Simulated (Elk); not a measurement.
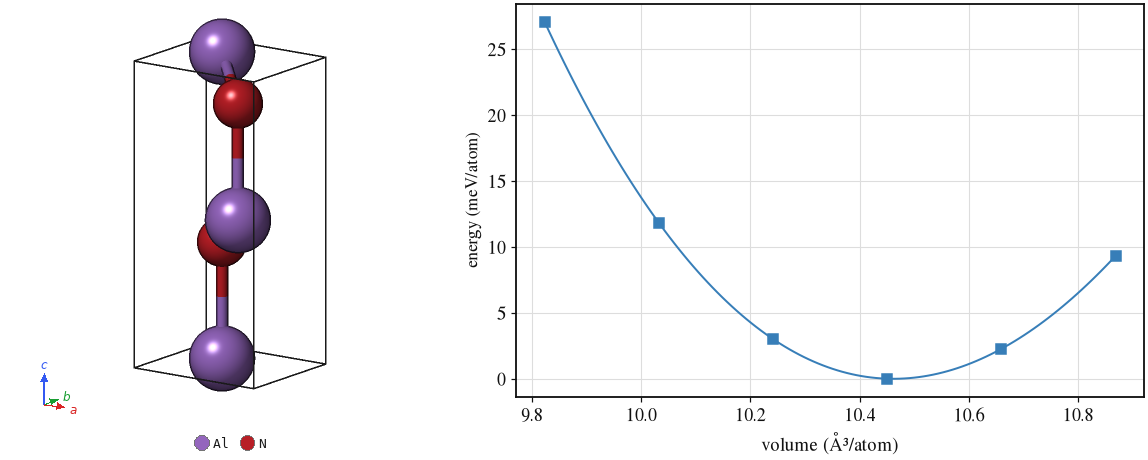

The plot gives the computed energy against volume for AlN, space group P6_3mc (No. 186). The conventional cell is drawn beside the plot.

Starting cell:
```
Al N
1.0
     3.11300    0.00000    0.00000
    -1.55650    2.69594    0.00000
     0.00000    0.00000    4.98100
Al N
2 2
Direct
  0.66667 0.33333 0.50000
  0.33333 0.66667 0.00000
  0.66667 0.33333 0.88000
  0.33333 0.66667 0.38000
```

Computed with Elk 11.2.3 (patched build): all-electron LAPW DFT, no spin polarisation; energies at scaled volumes of the given cell, shape and fractions fixed, counted from the fit's minimum, third-order Birch-Murnaghan fit. Level: PBEsol.

k mesh 10×10×6; occupations Fermi–Dirac; smearing width 0.05 eV; potentials APW+lo converged; program settings rgkmax 10.

Q: Give the fitted equation-of-state parameters.

A: A third-order Birch–Murnaghan fit gives V0 = 10.46 Å³/atom, B0 = 201 GPa and B′ = 3.9.

Keep in mind: the atomic fractions, and in a volume scan the shape, are frozen while scaling, which makes layered, chain and framework solids too stiff.

The PBEsol equation of state behind this (4 atoms in its input) took 52 min (wall time) on 8 threads of Intel Xeon Platinum 8488C (Sapphire Rapids). Launch command: `OMP_NUM_THREADS=8 elk`. The host was shared with other jobs.
